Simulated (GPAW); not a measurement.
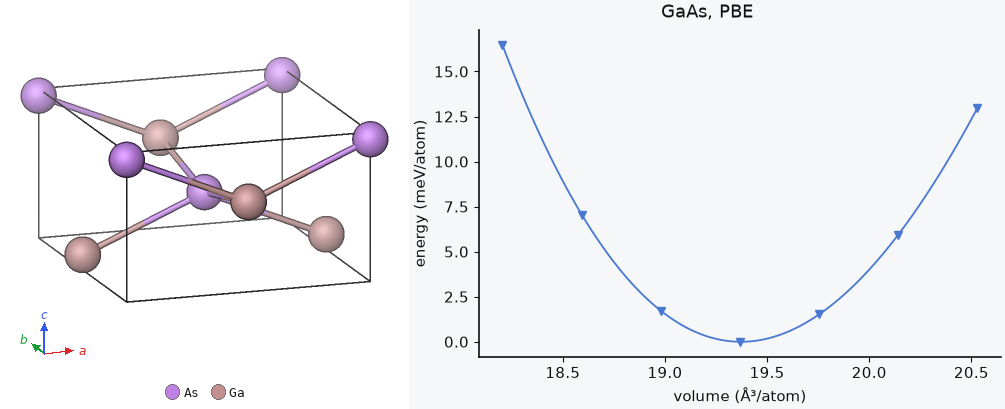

The figure shows the energy against volume for GaAs, space group Imm2 (No. 44). The conventional cell is drawn beside the plot.

Starting cell:
```
As Ga
1.0
    -2.47805    2.63170    1.48483
     2.47805   -2.63170    1.48483
     2.47805    2.63170   -1.48483
As Ga
1 1
Cartesian
  0.0000 0.0000 2.8284
  0.0000 2.6317 0.3031
```

Computed with GPAW 26.7.0: PAW DFT in plane waves, on a grid or in atomic orbitals, no spin polarisation; energies at scaled volumes of the given cell, shape and fractions fixed, counted from the fit's minimum, third-order Birch-Murnaghan fit. Level: PBE.

k mesh 10×10×10; occupations Fermi–Dirac; smearing width 0.05 eV; potentials GPAW PAW data sets (gpaw data 1.2.1); wave cutoff 600 eV; program settings basis pw.

From this curve and the settings, what does the calculation give for the pressure at the same points?

The pressure falls from 4.78 GPa at volume 18.20 Å³/atom to −3.40 GPa at 20.53 Å³/atom, and changes sign near 19.37 Å³/atom.

| volume (Å³/atom) | pressure (GPa) |
| --- | --- |
| 18.20 | 4.78 |
| 18.59 | 3.01 |
| 18.98 | 1.43 |
| 19.37 | 0.01 |
| 19.75 | −1.26 |
| 20.14 | −2.39 |
| 20.53 | −3.40 |

Caveats: the atomic fractions, and in a volume scan the shape, are frozen while scaling, which makes layered, chain and framework solids too stiff.

Time and hardware: the PBE equation of state behind this (2 atoms in its input) took 4.9 min of wall time on one thread of Arm Neoverse V2. The host was shared with other jobs.
